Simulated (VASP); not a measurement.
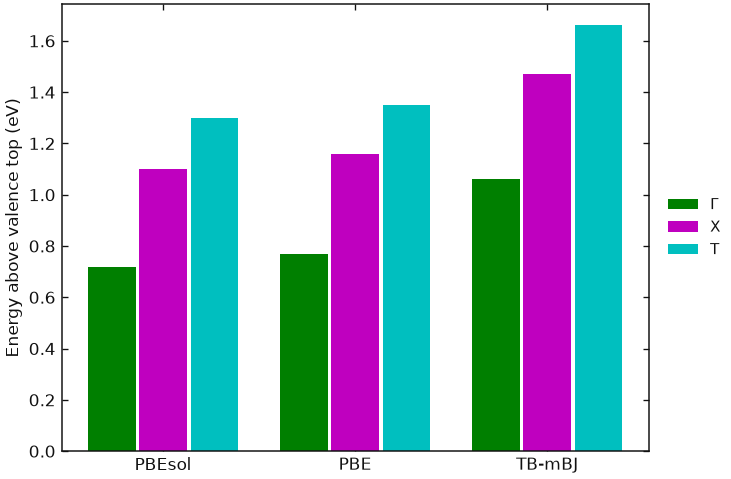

Lowest conduction level at each named k point, counted from the valence-band top at T, by several methods on one cell of SnS, space group Pnma (No. 62), 8 atoms in the cell; a = 11.10 Å, b = 3.99 Å, c = 4.23 Å, α = 90.00°, β = 90.00°, γ = 90.00°. All runs are without spin-orbit coupling and carry no moments. In reduced coordinates of the cell that was run, X is (0, 0.5, 0) and T is (0.5, 0, 0.5). In some of the methods the smallest gap lies off these points.

```
method  program  Γ (eV)  X (eV)  T (eV)
PBEsol     VASP    0.72    1.10    1.30
   PBE     VASP    0.77    1.16    1.35
TB-mBJ     VASP    1.06    1.47    1.66
```

What does PBE0 give? It was run as: PBE0, VASP PAW PBE potentials, release 64 (Sn_d, S), 2×4×4 k mesh, 520 eV cutoff, Gaussian smearing of 0.03 eV (VASP 6.6.1).

Answer. Exact exchange opens the gap over the semilocal values shown, the highest of which is 1.06 eV (TB-mBJ) at Γ. PBE0 gives 1.74 eV at Γ, 2.13 eV at X and 2.32 eV at T, which is +0.97 eV from PBE at Γ.

Does PBE0 shift these levels rigidly from PBE?

Answer. The shifts are +0.97 eV at Γ, +0.97 eV at X and +0.97 eV at T, and at points that aren't plotted +1.12 eV (Z), +1.02 eV (U), +0.99 eV (Y), +1.15 eV (S) and +1.09 eV (R): over the named points that both runs hold, a spread of 0.18 eV on a mean of 1.04 eV, so one shift describes them only roughly.

How do the methods rank at Γ?

Answer. From low to high: PBEsol 0.72, PBE 0.77, TB-mBJ 1.06, PBE0 1.74 eV.

Settings. PBEsol: VASP PAW PBE potentials, release 64 (Sn_d, S), 4×8×6 k mesh, 600 eV cutoff, Gaussian smearing of 0.03 eV (VASP 6.6.1). PBE: VASP PAW PBE potentials, release 64 (Sn_d, S), 4×8×6 k mesh, 520 eV cutoff, Gaussian smearing of 0.03 eV (VASP 6.6.1). TB-mBJ: VASP PAW PBE potentials, release 64 (Sn_d, S), 4×8×6 k mesh, 520 eV cutoff, Gaussian smearing of 0.03 eV (VASP 6.6.1).

These are four of the 6 methods that were run on this cell. Spin-orbit coupling is left out, which matters for Sn. The cell was derived from a database entry in an earlier step, so it needn't be the measured one. PBEsol, TB-mBJ and PBE0: the PAW data sets were made with another functional. LDA, GGA and most meta-GGA functionals understate gaps. TB-mBJ: this is a model potential built to give gaps, with no total energy. PBE0: the k mesh is thin for exact exchange. Over all k points computed the smallest gap is 0.64 eV in PBE and 0.94 eV in TB-mBJ. In reduced coordinates of the cell that was run, Z is (0.5, 0, 0), U is (0.5, 0.5, 0), Y is (0, 0, 0.5), S is (0, 0.5, 0.5) and R is (0.5, 0.5, 0.5).

Wall time of the runs with 8 atoms in the input: PBE band structure, 11 min on 2 MPI ranks; PBEsol cell relaxation, 16 min on 4 MPI ranks; TB-mBJ band structure, 22 min on 2 MPI ranks; PBE0 band structure, 99 min on 4 MPI ranks. They ran on Intel Xeon Platinum 8488C (Sapphire Rapids). Launch command of the longest: `mpirun -np 4 vasp_std > vasp.out`. Each time covers all that its run computed. The hosts were shared, so the times are rough.
